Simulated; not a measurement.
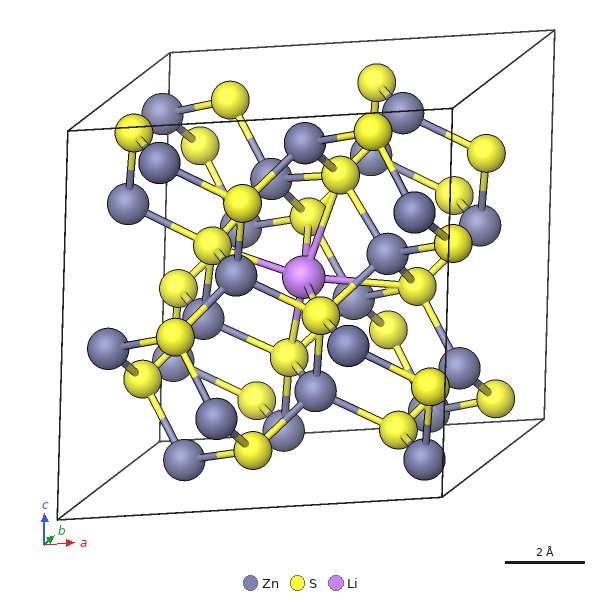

Ball-and-stick drawing of the structure, looking slightly off an axis. Lines trace the edges of the supercell. The host is ZnS, in a cell of 48 sites, and the cell carries a charge of +1.

**What imperfection does the supercell contain?**

An interstitial lithium atom. It is bonded to six S in a distorted octahedral arrangement at about 2.5 to 2.9 Å. Not all metal-metal contacts are counted.

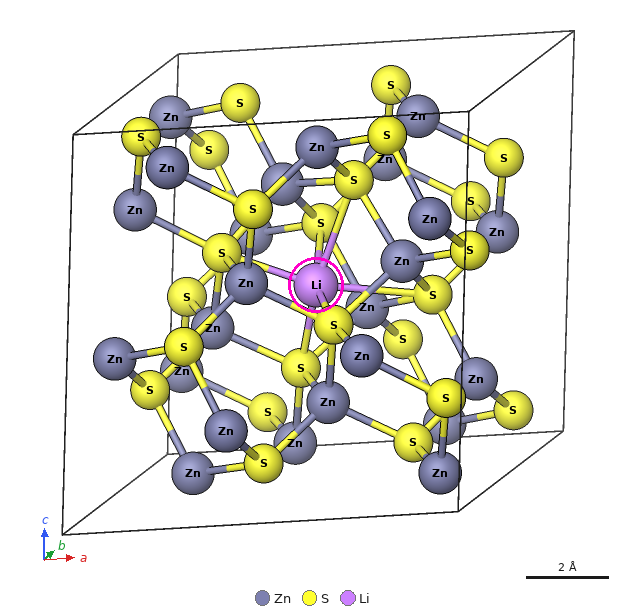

The same cell with a ring at the defect's site.

The atoms were relaxed in the host's cell with the program, DFT PBE, scalar-relativistic, plane waves, PAW.

Run time: a run of the PBE relaxation behind this (49 atoms in its input) took 80 s (wall time) on 4 threads of Arm Neoverse V1, with a peak memory of 2.6 GiB. The machine was shared, and the program was a development build.
